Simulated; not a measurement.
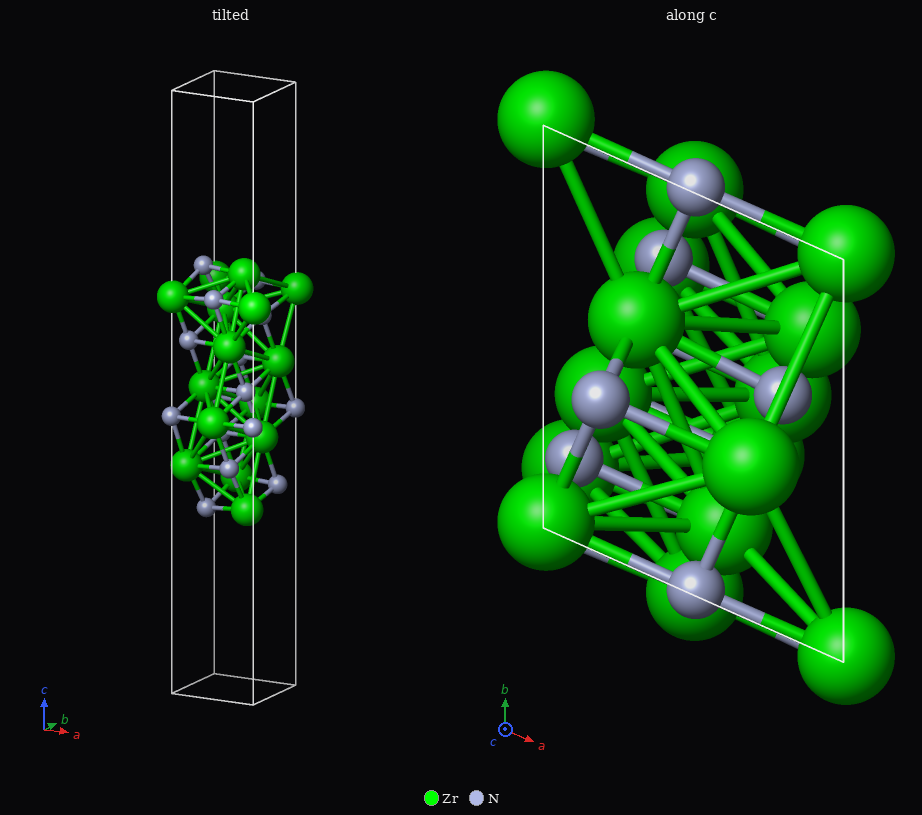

View slightly off an axis and along the c axis, drawn as a ball-and-stick model. Lines trace the edges of the simulation cell.

Notes on the structure:

- Formula: ZrN.
- In the cell are 11 Zr, 11 N, which makes 11 formula units.

Its origin is a structure based on an entry of the Crystallography Open Database, from which, or from its relaxed cell, a slab was cut. The atoms were relaxed in a fixed cell with the program, DFT PBEsol, scalar-relativistic, plane waves, PAW.

Time and hardware: the PBEsol relaxation behind this needed 10 min (wall time) on 2 threads of Intel Xeon Platinum 8488C (Sapphire Rapids). Shared host; development build.
